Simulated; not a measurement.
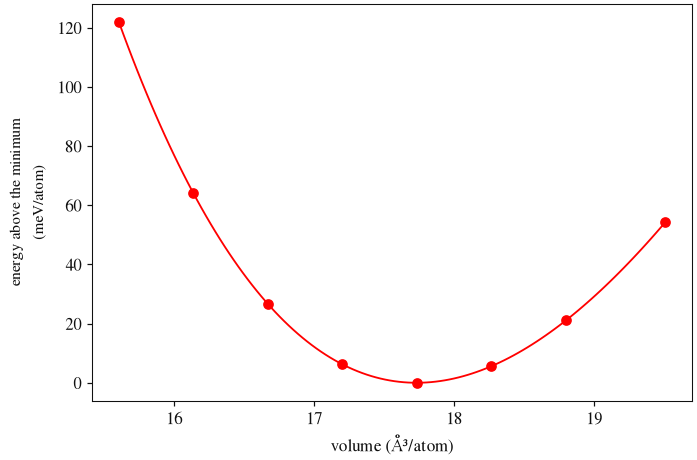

The figure shows the energy above the minimum against volume.

How it was computed, with an electronic-structure code: third-order Birch-Murnaghan fit to density functional energies at scaled volumes of the given relaxed cell, shape and atoms relaxed at each volume (as far as symmetry leaves them free); energies count from the fitted minimum; plane waves with PAW datasets, Γ-centred k mesh. Level: PBEsol, no spin polarisation.

> For which of these solids was it computed?
A. Cu, P6_3/mmc (No. 194)
B. CoSn₂, I4/mcm (No. 140)
C. CaIr₂, Fd-3m (No. 227)

B, CoSn₂: energy above the minimum from 0.0 meV/atom to 121.9 meV/atom, V0 17.73 Å³/atom, B0 118 GPa. The others give: CaIr₂, energy above the minimum from 0.0 meV/atom to 185.1 meV/atom, V0 17.47 Å³/atom, B0 185 GPa; Cu, energy above the minimum from 0.0 meV/atom to 109.2 meV/atom, V0 11.33 Å³/atom, B0 166 GPa.

For CoSn₂, limits of the calculation: no spin polarisation, a magnetic state may lie lower.

Cost: 24 of the runs behind this (inputs of 2 to 6 atoms) took 2 to 94 s of wall time each (median 6.4 s), on 1 to 2 threads of various Arm Neoverse and Intel Xeon processors. The hosts were shared, and the program was a development build.
